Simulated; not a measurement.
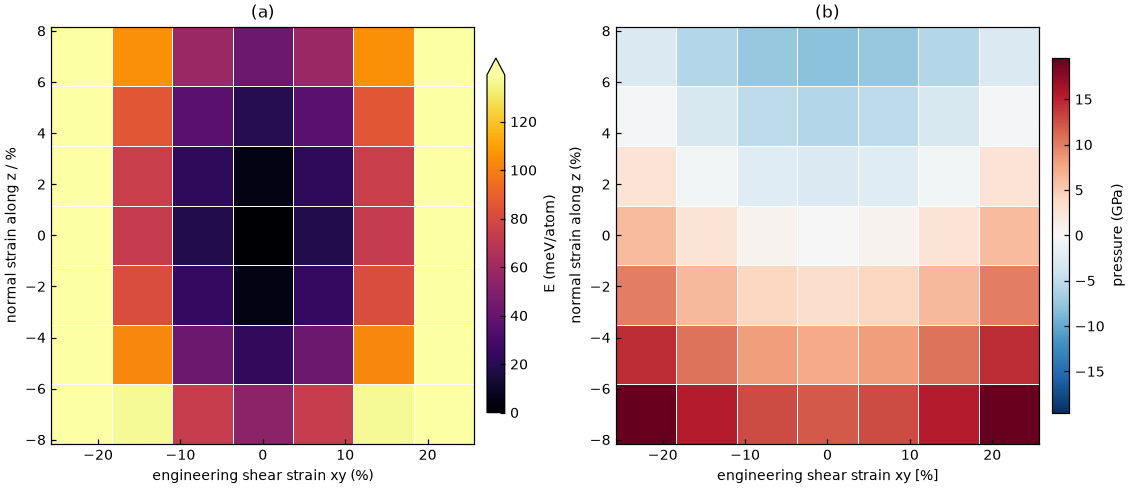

In2O3 (R-3c, No. 167; 10 atoms in the cell). The energy is mapped over two homogeneous strains (x along [1 0 0], y along [1 2 0], z along [0 0 1] of the conventional cell). Coordinates scanned: (1) engineering shear strain xy; (2) normal strain along z. Nothing is relaxed (fractional coordinates fixed). Grid: 7 × 7 points; 28 points were computed and 21 follow by symmetry. Points are written as (first, second). Energies are in meV/atom, from the lowest grid point. Theory: DFT PBE, scalar-relativistic, plane waves, PAW. Settings: cutoff 520 eV, k-mesh 6×6×6, gaussian smearing 0.05 eV, no spin polarisation.

Panel (a) is the energy; panel (b) is the computed pressure, in GPa.

The picture shows one coloured cell a grid point, one colour for all values above the top of the scale.

Question: How does the pressure vary over the map, and what is it at the lowest grid point?

Answer: It runs from −8.0 GPa at (0.0 %, 7.00 %) to 19.5 GPa at (−22.0 %, −7.00 %). At the lowest grid point, (0.0 %, 0.00 %), it is 0.0 GPa.

Cost: the run behind this (10 atoms in its input) took 10 min of wall time on 2 threads of Intel Xeon Platinum 8375C (Ice Lake). The command was `dft run input.yaml --threads 2 --pin off --max-ram 4096MiB --backend cpu --events-out ev --progress --plain --runs-dir out`. The host was shared, so the time is rough. The program was a development build.
